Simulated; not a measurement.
System: AgCl (space group Fm-3m).

Method: all-electron LAPW DFT, no spin polarisation; energies at scaled volumes of the given cell, shape and fractions fixed, counted from the fit's minimum, third-order Birch-Murnaghan fit. All runs: no spin polarisation.

| setting | value |
| --- | --- |
| k mesh | 8×8×8 |
| occupations | Fermi–Dirac |
| smearing width | 0.05 eV |
| potentials | all electron LAPW, scalar relativistic |

What does the calculation give for the pressure against volume, with one curve for each functional? The cases: r2SCAN; PBEsol.

The fitted equilibrium volumes, smallest first, are PBEsol 20.210, r2SCAN 21.317 Å³/atom. The fitted bulk moduli, smallest first, are r2SCAN 50.5, PBEsol 56.6 GPa. For r2SCAN, the pressure falls from 6.78 GPa at volume 19.23 Å³/atom to −0.83 GPa at 21.69 Å³/atom, and changes sign near 21.32 Å³/atom. For PBEsol, the pressure falls from 3.21 GPa at volume 19.23 Å³/atom to −3.31 GPa at 21.69 Å³/atom, and changes sign near 20.22 Å³/atom.

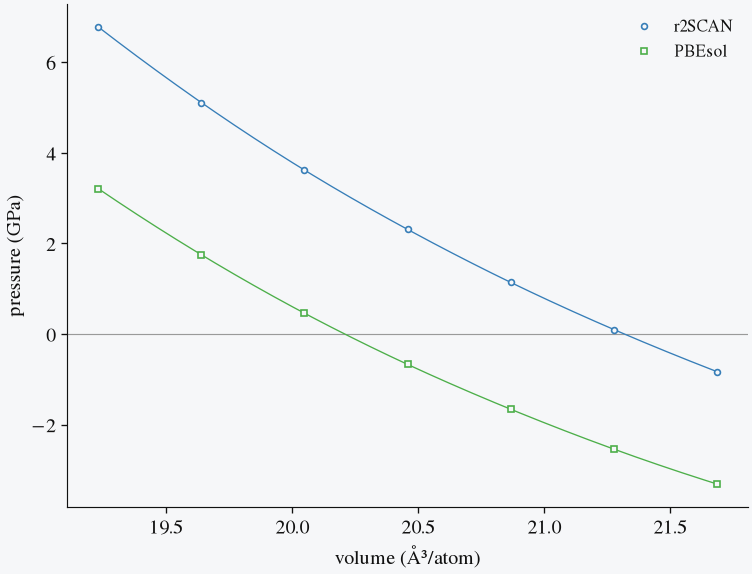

Wall time of the runs with 2 atoms in the input: PBEsol equation of state, 88 s; r2SCAN equation of state, 1.9 min. They ran on one thread of AMD EPYC 7R43 (Zen 3). The times give a sense of scale, and aren't a controlled comparison. The hosts were shared, and the program was a development build.
